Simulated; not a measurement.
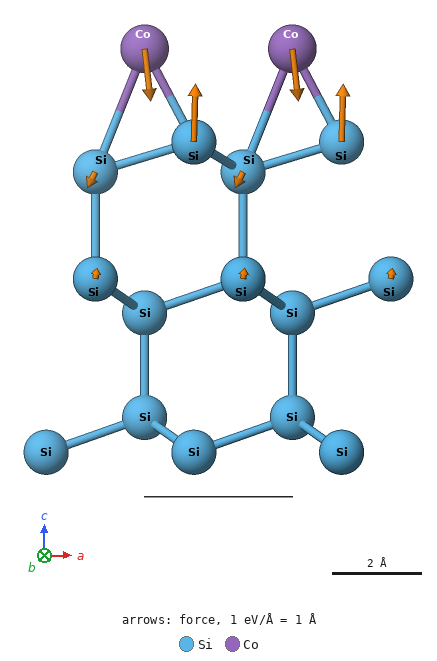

Starting geometry of a slab of composition CoSi$_{6}$ (cut from the Fd-3m phase) with the computed forces as orange arrows. The picture is a ball-and-stick view of the cell of the calculation, outlined in the plane, without the vacuum, seen along the b axis.

Case: Co put at a bridge Si-Si site. The slab is the (1 1 1) face of Si with Co on it. 3 atoms are held fixed.

These are results of an electronic-structure code, DFT PBEsol, scalar-relativistic, plane waves, PAW, not measurements. (plane-wave cutoff 420 eV; k-point mesh 9 × 9 × 1; occupations gaussian; smearing width 0.05 eV; collinear spin; dipole correction; atoms relaxed in a fixed cell; force threshold 0.03 eV/Å; at most 70 steps)

### Is this structure relaxed? If not, where do the atoms go?

It isn't relaxed: the largest force vector, on a Si atom, is 1.32 eV/Å. The final displacements follow the starting forces only in part (cosine between the two patterns 0.61). The largest move is that of the Co atom, 1.39 Å at 54° to the normal (−c side). Largest moves by element: Co 1.39 Å, Si 0.65 Å. The lattice vectors keep their values. Among the contacts that change: Co–Si 3.608 → 2.306 Å, Co–Si 2.988 → 2.056 Å, Si–Si 2.318 → 2.654 Å, Si–Si 2.318 → 2.633 Å. New near contacts form: Co–Si (3.61 → 2.31 Å). Bond angles that change, for instance: Si–Si–Si 111.9° → 93.2°, Si–Si–Si 111.9° → 93.7°, Si–Si–Si 106.9° → 123.3°. Over 10 geometry steps the energy falls by 1.873 eV per cell of the calculation. Largest force component left free by the constraints: 1.3 eV/Å at the start, 0.011 eV/Å at the end. The program noted that the starting moments weren't kept.

Limits of the set-up: the periodic images lie only 3.8 Å apart, so the values are limited by the cell's size.

Time and hardware: the PBEsol relaxation behind this (7 atoms in its input) took 12 min of wall time on one thread of Intel Xeon Platinum 8375C (Ice Lake), with a peak memory of 0.94 GiB. Launch command: `dft run input.yaml --threads 1 --pin off --max-ram 2560MiB --backend cpu --events-out ev --progress --plain --runs-dir out`. The host was shared, and the program was a development build.
